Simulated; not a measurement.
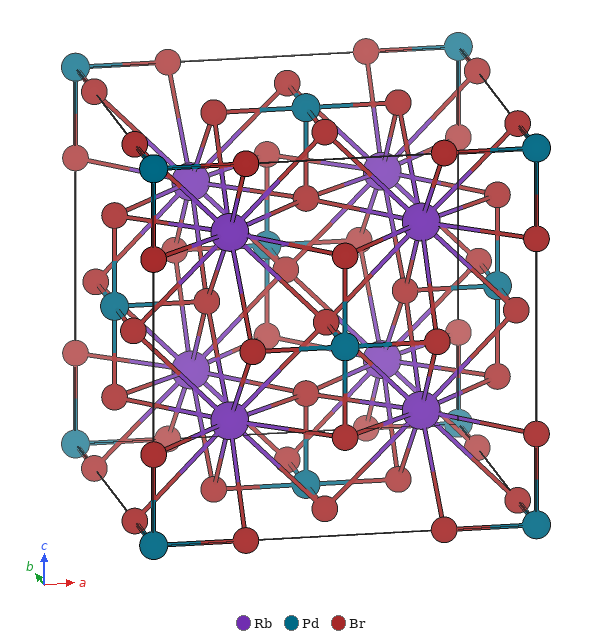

The crystal in a ball-and-stick representation, seen slightly off an axis. Atoms at the boundary of the conventional unit cell (the box) are drawn once for each face, edge or corner they touch.

Cell dimensions are a = 10.307 Å, b = 10.307 Å, c = 10.307 Å, α = 90.00°, β = 90.00°, γ = 90.00°.

Treated as bonds: Br–Pd up to 3.13 Å, Br–Rb up to 4.42 Å (cut-off distances).

The composition is Rb2PdBr6.

Which of the Bravais lattices applies?

Answer. Face-centred cubic.

Give the coordination environment of Br.

Answer. Each Br has four Rb and one Pd in a distorted square pyramidal arrangement (about 3.6 Å to Rb, 2.5 Å to Pd).

What is the topology of the bonding, in broad terms?

Answer. With all bonds counted the structure is a three-dimensional framework. Leaving out the bonds to Rb, what remains is separate PdBr6 groups.

The model was built from a structure listed in the Materials Project. Earlier steps of the study may have refined or changed the cell and positions. The program was used for an electronic-structure calculation on it.

Timing: the r2SCAN+rVV10 single point behind this (9 atoms in its input) took 39 s (wall time) on 4 threads of Intel Xeon at 2.5 GHz (Skylake/Cascade Lake), with a peak memory of 1.7 GiB. The host was shared with other jobs. The program was a development build.
